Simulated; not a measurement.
# Nb2SnC (P6_3/mmc): band structure with r2SCAN

Aim: the band structure of Nb2SnC with r2SCAN.

All numbers are computed with an electronic-structure code; they aren't measurements. Logs are shortened: lines on timing, memory, paths and dates and some standing lists are left out, and cuts for length are marked.

## 1. Starting point

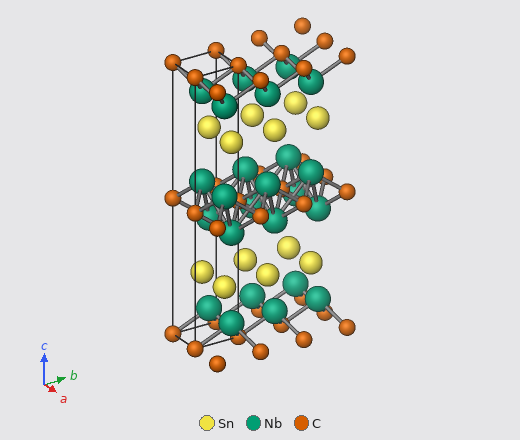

The structure, seen slightly off an axis (tin yellow, niobium teal, carbon orange).

The cell comes from a database or a generator and needn't be the stable form of this composition.

## 2. Band structure, r2SCAN

Contents of input.yaml:

```yaml
crystal:
  lattice:
    - [3.2832070688, 0.0, 0.0]
    - [-1.6416035344, 2.8433407275, 0.0]
    - [0.0, 0.0, 13.76861158]
  atoms:
    - { symbol: Sn, position: [0.6666666667, 0.3333333333, 0.25] }
    - { symbol: Sn, position: [0.3333333333, 0.6666666667, 0.75] }
    - { symbol: Nb, position: [0.6666666667, 0.3333333333, 0.91668429] }
    - { symbol: Nb, position: [0.6666666667, 0.3333333333, 0.58331571] }
    - { symbol: Nb, position: [0.3333333333, 0.6666666667, 0.41668429] }
    - { symbol: Nb, position: [0.3333333333, 0.6666666667, 0.08331571] }
    - { symbol: C, position: [0.0, 0.0, 0.5] }
    - { symbol: C, position: [0.0, 0.0, 0.0] }
hamiltonian:
  xc: r2scan
  pseudopotentials: { kind: paw }
kpoints:
  mp_grid: { grid: [9, 9, 2] }
  band_path:
    path:
      - [[0.0, 0.0, 0.0], [0.5, 0.0, 0.0], [0.3333333333, 0.3333333333, 0.0], [0.0, 0.0, 0.0], [0.0, 0.0, 0.5], [0.5, 0.0, 0.5], [0.3333333333, 0.3333333333, 0.5], [0.0, 0.0, 0.5]]
      - [[0.5, 0.0, 0.5], [0.5, 0.0, 0.0]]
      - [[0.3333333333, 0.3333333333, 0.0], [0.3333333333, 0.3333333333, 0.5]]
    npoints: 10
scf:
  occupations: { method: fermi_dirac, width: 0.05 }
  n_extra_bands: 20
output:
  forces: true
  stress: true
  eigenvalues: true
  fatbands: true
```

Potentials or basis: built-in PAW.

Launch:

```
$ dft run input.yaml --threads 4 --pin off --max-ram 11264MiB --backend cpu --events-out ev --progress --plain --runs-dir out
```

What it wrote:

```text
Warning: RAYON_NUM_THREADS=4 ignored (pool sized by the plan → 4); use --threads N
scf.n_extra_bands = 20 over 44 filled bands (N_el = 88.0): the run solves 64 bands
Engine: dft, x86_64-unknown-linux-gnu
Pseudopotentials: kind: paw
Pseudopotential: Sn, paw, valence charge 14, recommended cutoff 500 eV (meta_gga), Sn.paw
Pseudopotential: Nb, paw, valence charge 13, recommended cutoff 500 eV (meta_gga), Nb.paw
Pseudopotential: C, paw, valence charge 4, recommended cutoff 500 eV (meta_gga), C.paw
Functional definition: r2SCAN
  parameter k0 = 0.174
  parameter k1 = 0.065
  parameter a1 = 4.9479
  exchange = r2scan_x(k0 = k0, k1 = k1, a1 = a1)
  correlation = r2scan_c
Crystal: 8 atoms, lattice volume = 128.534 Å³
Basis set: ecut = 500 eV, 3201 PW (Γ), exchange–correlation on 96×96×432 points (64 copies of the dense FFT grid, shifted against one another)
Bands: 64, of which v1, the nominal top of the filled ones, is band 44 counted from 1 (43 counted from 0)
Symmetry: 24 space group operations
Space group: P63/mmc (ITA 194), of the structure as read, at distance tolerance 5.0e-5 Å
k-points: 24 of 162
Non-local potential: Sn, projectors of the file, l = 0: 2, l = 1: 2, l = 2: 2, l = 3: 2
Non-local potential: Nb, projectors of the file, l = 0: 3, l = 1: 2, l = 2: 2, l = 3: 1
Non-local potential: C, projectors of the file, l = 0: 2, l = 1: 2, l = 2: 1
PAW form: soft (Blöchl's): semilocal exchange-correlation on the pseudo side does not see the compensation charge
PAW frozen core: Sn, regenerated for the run's functional (the file was generated under x = pbe(κ = 0.804, μ = 0.2195149727645171), c = pbe(β = 0.06672455060314922))
PAW frozen core: Nb, regenerated for the run's functional (the file was generated under x = pbe(κ = 0.804, μ = 0.2195149727645171), c = pbe(β = 0.06672455060314922))
PAW frozen core: C, regenerated for the run's functional (the file was generated under x = pbe(κ = 0.804, μ = 0.2195149727645171), c = pbe(β = 0.06672455060314922))
PAW one-centre angular grid: Sn, 590 points (default); XC on 249 of its mesh's 2787 points in the sphere
PAW one-centre angular grid: Nb, 590 points (default); XC on 160 Gauss nodes
PAW one-centre angular grid: C, 302 points (default); XC on 239 of its mesh's 2573 points in the sphere
Initial density: superposition of atomic densities (neutral atoms: chi_scale 0, normalization atom), corrected by the library's trained network
Initial wavefunctions: pseudopotential atomic-orbital guess
Functional: x = r2scan, c = r2scan; τ floored in thin density (d = 2e-4 eV/Å³)
SCF iter   1: F=—  HF=-30838.994600 eV  |F-HF|=—  |Δ(HF+E_count)|=         —  Δρ=9.01e-3  dr2=1.18e-1  dr2_τ=2.87e-1  ethr=1.77e-3  ⟨swp⟩=5.9  Hψ=5927  notcnv=0  defer=21
preconditioner: auto → Kerker (q_TF=auto, 2.561 Å⁻¹)  [metal: Δε(μ)=0.056 eV  Ē_g=15.020 eV  σ=0.050 eV  W_gap=0.27  n_scr=40 (ndim 8)  ℏωp=24.5 eV  f_vac=0.000  D(μ)=3.95/eV (n_scr^D=28)]
SCF iter   2: F=—  HF=-30839.016637 eV  |F-HF|=—  |Δ(HF+E_count)|=   2.20e-2  Δρ=4.65e-3  dr2=1.99e-2  dr2_τ=2.15e-3  ethr=1.34e-4  ⟨swp⟩=2.0  Hψ=2436  notcnv=0  defer=252
SCF iter   3: F=—  HF=-30839.017678 eV  |F-HF|=—  |Δ(HF+E_count)|=   1.04e-3  Δρ=1.30e-3  dr2=1.40e-3  dr2_τ=9.47e-5  ethr=2.26e-5  ⟨swp⟩=2.2  Hψ=1949  notcnv=0  defer=252
SCF iter   4: F=—  HF=-30839.018268 eV  |F-HF|=—  |Δ(HF+E_count)|=   5.90e-4  Δρ=2.59e-4  dr2=9.03e-5  dr2_τ=6.71e-6  ethr=1.59e-6  ⟨swp⟩=2.0  Hψ=1691  notcnv=0  defer=252
SCF iter   5: F=—  HF=-30839.018316 eV  |F-HF|=—  |Δ(HF+E_count)|=   4.74e-5  Δρ=7.33e-5  dr2=1.21e-5  dr2_τ=8.23e-7  ethr=1.03e-7  ⟨swp⟩=2.8  Hψ=2226  notcnv=0  defer=252
SCF iter   6: F=—  HF=-30839.018317 eV  |F-HF|=—  |Δ(HF+E_count)|=   1.78e-6  Δρ=2.60e-5  dr2=1.41e-6  dr2_τ=3.29e-8  ethr=1.37e-8  ⟨swp⟩=2.0  Hψ=1952  notcnv=0  defer=252
SCF iter   7: F=—  HF=-30839.018318 eV  |F-HF|=—  |Δ(HF+E_count)|=   2.49e-7  Δρ=7.36e-6  dr2=1.55e-7  dr2_τ=2.82e-9  ethr=1.60e-9  ⟨swp⟩=2.0  Hψ=1648  notcnv=0  defer=252
SCF iter   8: F=-30839.018318 eV  HF=-30839.018318 eV  |F-HF|=4.78e-9  |Δ(HF+E_count)|=   1.30e-8  Δρ=2.20e-6  dr2=1.50e-8  dr2_τ=3.05e-10  ethr=1.14e-10  ⟨swp⟩=9.5  Hψ=6332  notcnv=0
SCF 1 converged in 8 iterations: F = -30839.018318 eV  dr2 = 1.50e-8
NSCF: frozen V_eff on 93 k-points
SCF converged after 8 iterations
Free energy (F): -30839.018318 eV
Harris-Foulkes:  -30839.018318 eV  (|F-HF|=4.78e-9)
Internal energy: -30838.985957 eV  (E = F + TS)
E sigma→0 (E₀):  -30839.002137 eV
Entropy (-TS):   -0.032361 eV (-4.045 meV/atom)
Fermi energy:    16.501516 eV
--- Per-component energies (eV) ---
  E_band       = -406.029323
  E_kinetic    = 2125.801343
  E_local      = -4412.309032  (includes V_loc(G=0)·N_el)
  E_nonlocal   = 461.958187
  E_hartree    = 1901.943620
  E_xc         = -1524.484231
  E_vxc        = -1288.519482  (∫ρ·V_xc dr)
  E_paw        = -20882.511928  (= ΣΔE_a)
  E_vpaw       = -1176.040049  (= ΣTr[D̂ρ^β])
  E_aug_tail   = 0.000023  (compensation charges beyond the density's cutoff)
  E_vtau       = 79.191971  (kinetic-family band-sum trace: ∫τ·v_τ [+ j·A + Jᵃ·Aᵃ] dr)
  E_ewald      = -8510.035309
  E_core_change = 0.651369  (= ΣΔE_core)
  E_smearing   = -0.032361  (= −TS)
  E_closure    = 0.000000  (closes the sum)
  Σ components = -30839.018318   (vs F -30839.018318, Δ=0.00e0)
--- Forces (eV/Å), atoms counted from 1 ---
  atom   1  Sn    -0.00000000    -0.00000000     0.00000000
  atom   2  Sn    -0.00000000     0.00000000     0.00000000
  atom   3  Nb    -0.00000000    -0.00000000     0.37152754
  atom   4  Nb    -0.00000000    -0.00000000    -0.37152754
  atom   5  Nb     0.00000000     0.00000000     0.37152754
  atom   6  Nb    -0.00000000     0.00000000    -0.37152754
  atom   7  C      0.00000000     0.00000000     0.00000000
  atom   8  C      0.00000000     0.00000000     0.00000000
  max |Σ_I F_I| component: 1.57e-16 eV/Å
--- Stress (GPa, compression-positive) ---
       -2.630320       0.000000       0.000000
        0.000000      -2.630320       0.000000
        0.000000       0.000000      -2.032072
  P = ⅓ Tr σ = -2.4309 GPa (-24.309 kbar)
--- Band table (eV; the first three rows and the last of 24) ---
  k-point 0: bands = ["-40.7154", "-40.7152", "-40.6000", "-40.5997", "-16.4577", "-16.4492", "-15.8731", "-15.8731", "-15.8730", "-15.8730", "-15.8172", "-15.8074", "-15.7669", "-15.7669", "-15.7669", "-15.7669", "-5.8433", "-5.8433", "-5.8433", "-5.8433", "-5.7521", "-5.7516", "-5.6634", "-5.6634", "-5.6634", "-5.6634", "3.6775", "3.9735", "5.4197", "6.0216", "9.6036", "10.4023", "11.9232", "11.9232", "11.9576", "11.9576", "12.5621", "13.4455", "15.6946", "15.6946", "15.7151", "15.7151", "15.9467", "16.2322", "17.0492", "17.0492", "17.3330", "17.3330", "18.5488", "18.5488", "18.6028", "18.6028", "19.5985", "19.6782", "20.1882", "21.5213", "21.5213", "22.4053", "22.6695", "22.6695", "22.8125", "24.6054", "24.6054", "25.8333"]
  k-point 1: bands = ["-40.7153", "-40.7153", "-40.5999", "-40.5999", "-16.4535", "-16.4535", "-15.8731", "-15.8731", "-15.8731", "-15.8731", "-15.8123", "-15.8123", "-15.7669", "-15.7669", "-15.7669", "-15.7669", "-5.8433", "-5.8433", "-5.8433", "-5.8433", "-5.7518", "-5.7518", "-5.6634", "-5.6634", "-5.6634", "-5.6634", "3.8071", "3.8071", "5.7281", "5.7281", "9.9768", "9.9768", "11.9402", "11.9402", "11.9402", "11.9402", "13.0224", "13.0224", "15.7051", "15.7051", "15.7051", "15.7051", "16.1069", "16.1069", "17.1836", "17.1836", "17.1836", "17.1836", "18.5763", "18.5763", "18.5763", "18.5763", "19.6270", "19.6270", "20.8798", "20.8798", "22.0089", "22.0089", "22.0089", "22.0089", "24.7531", "24.7531", "25.3102", "25.3102"]
  k-point 2: bands = ["-40.7068", "-40.7066", "-40.5975", "-40.5973", "-16.4428", "-16.4355", "-15.9598", "-15.9571", "-15.8956", "-15.8954", "-15.8130", "-15.8113", "-15.7907", "-15.7852", "-15.7694", "-15.7693", "-5.8481", "-5.8481", "-5.8205", "-5.8204", "-5.7370", "-5.7366", "-5.6758", "-5.6754", "-5.6663", "-5.6663", "3.8632", "4.1024", "5.6540", "6.1248", "9.9032", "10.6570", "11.3145", "11.7712", "12.0055", "12.0348", "13.1730", "13.4454", "15.2757", "15.3539", "15.8311", "15.8354", "15.8909", "16.2322", "16.3959", "16.9544", "17.0351", "17.3055", "18.6016", "18.6567", "18.6880", "18.7720", "20.2139", "20.4808", "20.6471", "20.8644", "21.5297", "22.3043", "22.7149", "22.7386", "23.2706", "23.2956", "23.9035", "24.1972"]
  k-point 23: bands = ["-40.6041", "-40.6041", "-40.6040", "-40.6040", "-16.3129", "-16.3129", "-16.3011", "-16.3011", "-16.3004", "-16.3004", "-16.0058", "-16.0058", "-15.8607", "-15.8607", "-15.8607", "-15.8607", "-5.7579", "-5.7579", "-5.7477", "-5.7477", "-5.7388", "-5.7388", "-5.7303", "-5.7303", "-5.6210", "-5.6210", "4.8232", "4.8232", "9.9821", "9.9821", "11.2321", "11.2321", "11.6359", "11.6359", "12.2376", "12.2376", "12.9638", "12.9638", "13.1195", "13.1195", "13.7731", "13.7731", "15.5018", "15.5018", "16.3349", "16.3349", "17.7517", "17.7517", "18.2606", "18.2606", "18.7673", "18.7673", "19.7758", "19.7758", "20.7134", "20.7134", "21.4894", "21.4894", "22.3892", "22.3892", "22.6574", "22.6574", "23.9059", "23.9059"]
```

Wall time 41 s (4 threads of Intel Xeon at 2.50GHz (Skylake/Cascade Lake), shared host); peak memory 1 GiB.

What came out:

| Property | Result |
| --- | --- |
| Free energy | -30839.0183 eV |
| Pressure | -2.4 GPa |
| Largest force | 0.372 eV/Å |
| Band gap on the k mesh | none (metal or under the smearing width) |

Forces in eV/Å, atoms in the order of the input:
```
Sn   0.000  0.000  0.000
Sn   0.000  0.000  0.000
Nb   0.000  0.000  0.372
Nb   0.000  0.000 -0.372
Nb   0.000  0.000  0.372
Nb   0.000  0.000 -0.372
C    0.000  0.000  0.000
C    0.000  0.000  0.000
```

Levels at the corners of the path, in eV from the Fermi level:
| point | band 41 | band 42 | band 43 | band 44 | band 45 | band 46 | band 47 | band 48 |
| --- | --- | --- | --- | --- | --- | --- | --- | --- |
| Γ | -0.79 | -0.79 | -0.55 | -0.27 | 0.55 | 0.55 | 0.83 | 0.83 |
| M | -2.75 | -2.68 | 0.54 | 0.92 | 1.42 | 1.46 | 1.77 | 1.96 |
| K | -2.93 | -2.93 | -1.73 | -0.02 | -0.02 | 0.01 | 0.88 | 0.88 |
| Γ | -0.79 | -0.79 | -0.55 | -0.27 | 0.55 | 0.55 | 0.83 | 0.83 |
| A | -0.80 | -0.80 | -0.39 | -0.39 | 0.68 | 0.68 | 0.68 | 0.68 |
| L | -2.71 | -2.71 | 0.87 | 0.87 | 1.21 | 1.21 | 1.93 | 1.93 |
| H | -2.73 | -2.73 | -1.00 | -1.00 | -0.17 | -0.17 | 1.25 | 1.25 |
| A | -0.80 | -0.80 | -0.39 | -0.39 | 0.68 | 0.68 | 0.68 | 0.68 |
| L | -2.71 | -2.71 | 0.87 | 0.87 | 1.21 | 1.21 | 1.93 | 1.93 |
| M | -2.75 | -2.68 | 0.54 | 0.92 | 1.42 | 1.46 | 1.77 | 1.96 |
| K | -2.93 | -2.93 | -1.73 | -0.02 | -0.02 | 0.01 | 0.88 | 0.88 |
| H | -2.73 | -2.73 | -1.00 | -1.00 | -0.17 | -0.17 | 1.25 | 1.25 |

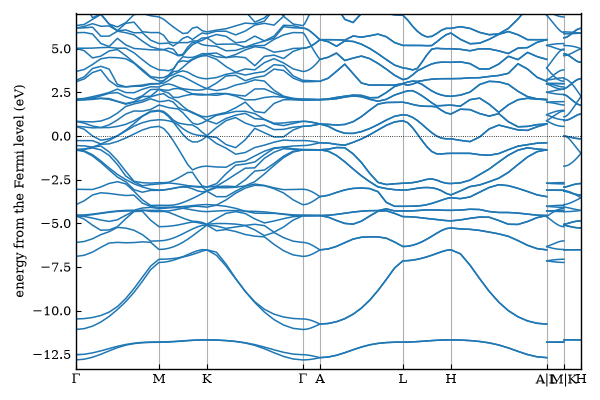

Bands along the path. Deeper bands lie below the picture.

Caveat: spin-orbit coupling is left out, which moves the levels of the heavy elements.
